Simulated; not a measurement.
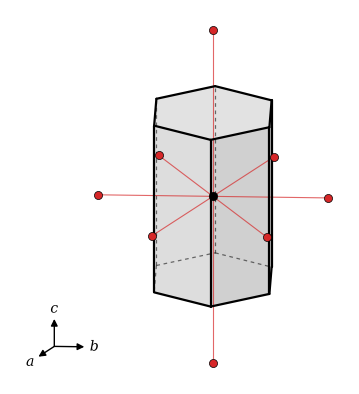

For Ti, the end point of a relaxation with DFT PBE, scalar-relativistic, plane waves, PAW; the starting structure was generated, so it need not be a known form of this composition: the Wigner–Seitz cell of the crystal's lattice, with lines to the lattice points that define its faces. All values are computed from the atomic coordinates in the standard setting (tolerance 0.002 Å).

a = 2.940 Å, b = 2.940 Å, c = 4.646 Å, α = 90.00°, β = 90.00°, γ = 120.00°; space group No. 194, P6_3/mmc.

Describe the polyhedron.

Answer. A hexagonal prism: 8 faces (6 with 4 edges, 2 with 6 edges), 18 edges, 12 vertices. Its volume is that of the primitive cell, 34.8 Å³.

Which lattice vectors do the faces bisect?

Answer.
| example | length (Å) | faces | edges of each | area (Å²) |
| --- | --- | --- | --- | --- |
| a + b | 2.94 | 6 | 4 | 7.9 |
| c | 4.65 | 2 | 6 | 7.5 |

The PBE cell relaxation behind this (2 atoms in its input) took 23 s of wall time on one thread of Arm Neoverse V1, with a peak memory of 0.4 GiB. The host was shared with other jobs. The program was a development build.
